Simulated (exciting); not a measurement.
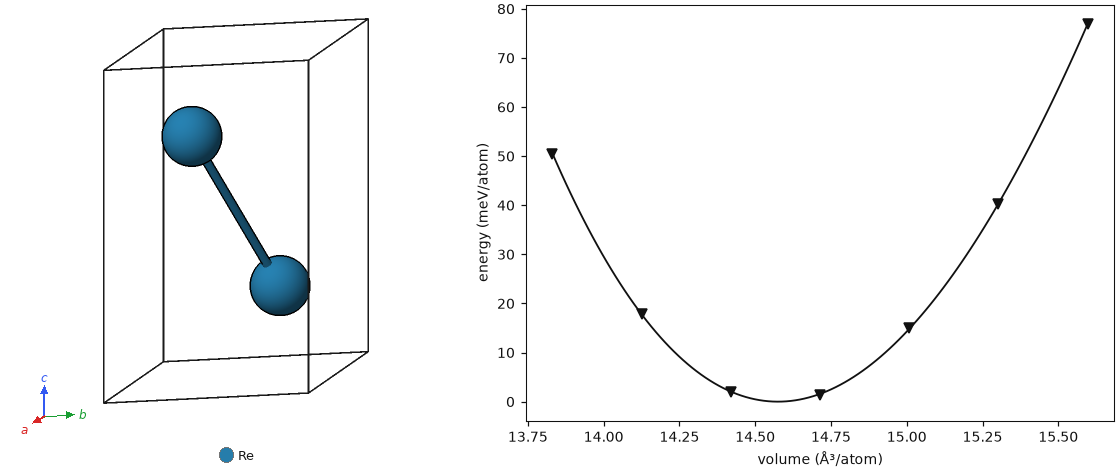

The picture above shows the energy against volume for Re, space group P6_3/mmc (No. 194). The conventional cell is drawn beside the plot.

Structure:
```xyz
2
Lattice="2.7608 0.0000 0.0000 -1.3804 2.3909 0.0000 0.0000 0.0000 4.4582" Properties=species:S:1:pos:R:3 pbc="T T T"
Re    1.3804    0.7970    3.3436
Re    0.0000    1.5939    1.1145
```

How it was computed, with exciting sodium: all-electron LAPW DFT, no spin polarisation; energies at scaled volumes of the given cell, shape and fractions fixed, counted from the fit's minimum, third-order Birch-Murnaghan fit. Level: PBEsol.

k mesh 11×11×6; occupations Fermi–Dirac; smearing width 0.05 eV; potentials all electron LAPW+lo, shipped species files; program settings rgkmax 9.

How stiff is the solid, and where is its volume at rest?

Answer. A third-order Birch–Murnaghan fit gives V0 = 14.57 Å³/atom, B0 = 388 GPa and B′ = 4.4.

Keep in mind: the atomic fractions, and in a volume scan the shape, are frozen while scaling, which makes layered, chain and framework solids too stiff.

The computed values:

```tsv
volume (Å³/atom)	energy (meV/atom)
13.83	50.46
14.13	17.76
14.42	2.07
14.71	1.44
15.01	15.04
15.30	40.29
15.60	77.01
```

Cost: 7 of the runs behind this (PBEsol equation of state; inputs of 2 atoms) took 2.7 to 3.4 min of wall time each (median 2.9 min), on one thread of Arm Neoverse N1. Launch command: `OMP_NUM_THREADS=1 exciting_smp`. The hosts were shared with other jobs.
